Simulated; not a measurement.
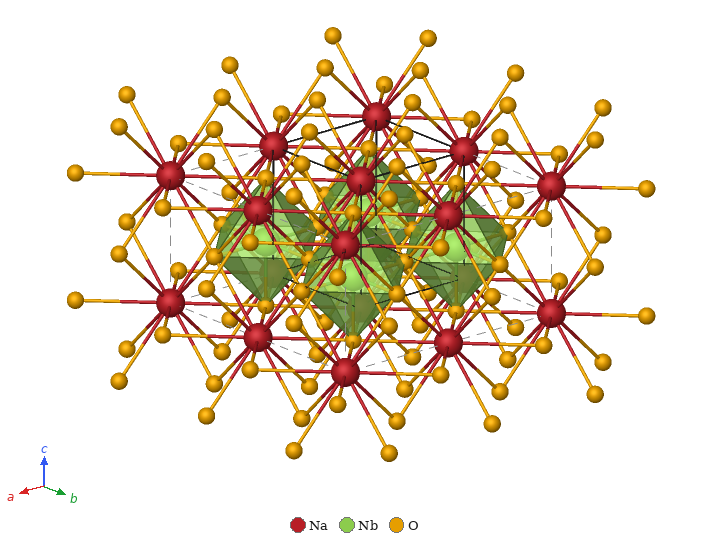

Shown here is a polyhedral view of the crystal, taken from a general direction. The conventional unit cell (solid box) is repeated to 2×2×1 cells. Some atoms of the next cells are drawn as well.

NaNbO$_{3}$, space group Pm-3m (No. 221), a = 3.93 Å, b = 3.93 Å, c = 3.93 Å, α = 90.00°, β = 90.00°, γ = 90.00°.

Electronic-structure method: DFT PBE, scalar-relativistic, plane waves, PAW. Parameters: 420 eV cutoff, k-mesh 8×8×8, no spin polarisation.

Does it come out as a metal, or with a gap?

Answer. A semiconductor at this level, with a gap of 1.73 eV on the k-mesh (the true edges may lie between mesh points, so the gap can be somewhat smaller).

How far is the cell from zero pressure?

Answer. The computed pressure is 7.0 GPa (compressed: it would expand).

The initial geometry was a structure as deposited in the Crystallography Open Database. The cell was then strained or its atoms displaced on purpose. It was run through an electronic-structure code as a DFT input.

At this level of theory the cell isn't at rest (compressed, at 7 GPa), so its distances can differ from those at equilibrium, the more so the softer the solid.

The PBE elastic-constant run behind this (5 atoms in its input) took 74 s on one thread of Arm Neoverse N1. Launch command: `dft run input.yaml --threads 1 --pin off --max-ram 1228MiB --backend cpu --events-out ev --progress --plain --runs-dir out`. The host was shared, and the program was a development build.
